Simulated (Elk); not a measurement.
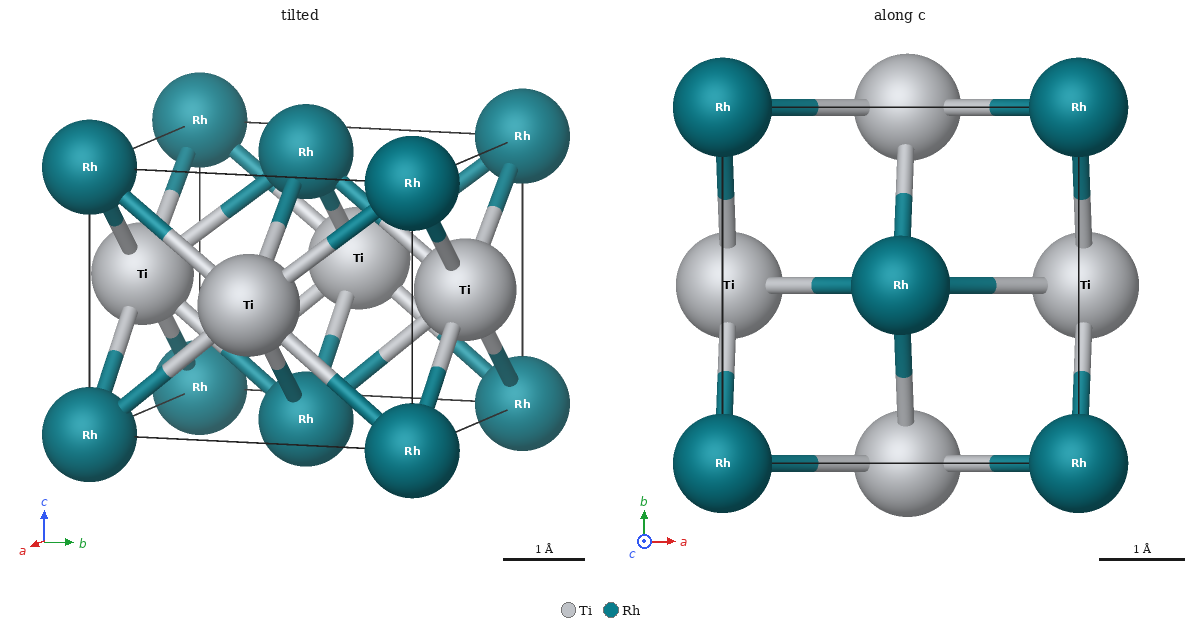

Drawn in the ball-and-stick manner and seen slightly off an axis and along the c axis. Atoms at the boundary of the conventional unit cell (the box) are drawn once for each face, edge or corner they touch.

Connected in the drawing: Rh–Ti up to 2.91 Å (cut-off distances).

Formula?

Answer. TiRh. The cell holds 2 Ti, 2 Rh, counting shared atoms by their share.

To which lattice type does it belong?

Answer. Base-centred monoclinic.

Which of the 230 space groups is it?

Answer. Cm (No. 8), with Ti on 2a and Rh on 2a.

How do the bonded atoms link up through the crystal?

Answer. The bonds build a three-dimensional framework.

Origin of the cell: a structure as deposited in the Crystallography Open Database. The cell was then strained or its atoms displaced on purpose. It was run through Elk as a DFT input.

The Elk run behind this (2 atoms in its input) took 5.1 min of wall time on one thread (processor not recorded).
